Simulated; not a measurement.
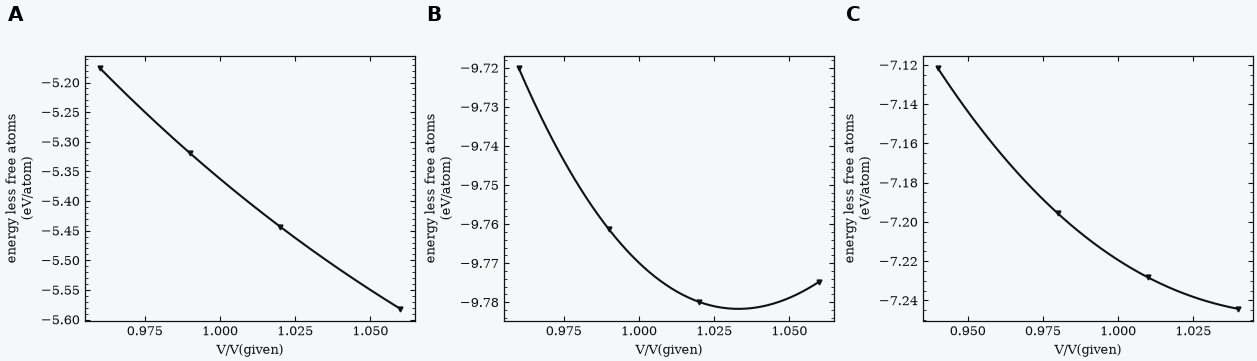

Each panel shows the energy less free atoms against V/V(given) for one of these solids: La₂O₃, P321 (No. 150), 16.4 Å³/atom; MoS₂, P6_3/mmc (No. 194), 17.7 Å³/atom; TaN, P6/mmm (No. 191), 11.3 Å³/atom.

Computed with an electronic-structure code: periodic Kohn-Sham DFT of a crystal at fixed atoms, scaled to the stated factor times the given cell; pressure positive in compression, energy less spherical unpolarised free atoms. Level: PBE.

### Match the panels to the solids.

A is La₂O₃ (energy less free atoms from −5.5819 eV/atom to −5.1753 eV/atom); B is TaN (energy less free atoms from −9.7799 eV/atom to −9.7200 eV/atom); C is MoS₂ (energy less free atoms from −7.2443 eV/atom to −7.1215 eV/atom).

For La₂O₃, limits of the calculation: no spin-orbit coupling on heavy atoms; the volumes run don't bracket the minimum of the energy, so any equilibrium value is extrapolated; the atomic fractions, and in a volume scan the shape, are frozen while scaling, which makes layered, chain and framework solids too stiff.

For MoS₂, limits of the calculation: the volumes run don't bracket the minimum of the energy, so any equilibrium value is extrapolated; the atomic fractions, and in a volume scan the shape, are frozen while scaling, which makes layered, chain and framework solids too stiff.

For TaN, limits of the calculation: no spin-orbit coupling on heavy atoms; the atomic fractions, and in a volume scan the shape, are frozen while scaling, which makes layered, chain and framework solids too stiff.

Cost: 12 timed runs behind this (inputs of 5 to 6 atoms) took 34 to 96 s of wall time each (median 54 s), on 2 threads of Arm Neoverse V2 or Intel Xeon Platinum 8488C (Sapphire Rapids). Launch command: `dft run input.yaml --threads 2 --pin off --max-ram 6144MiB --backend cpu --events-out ev --progress --plain --runs-dir out`. The hosts were shared, so the times are rough. The program was a development build.
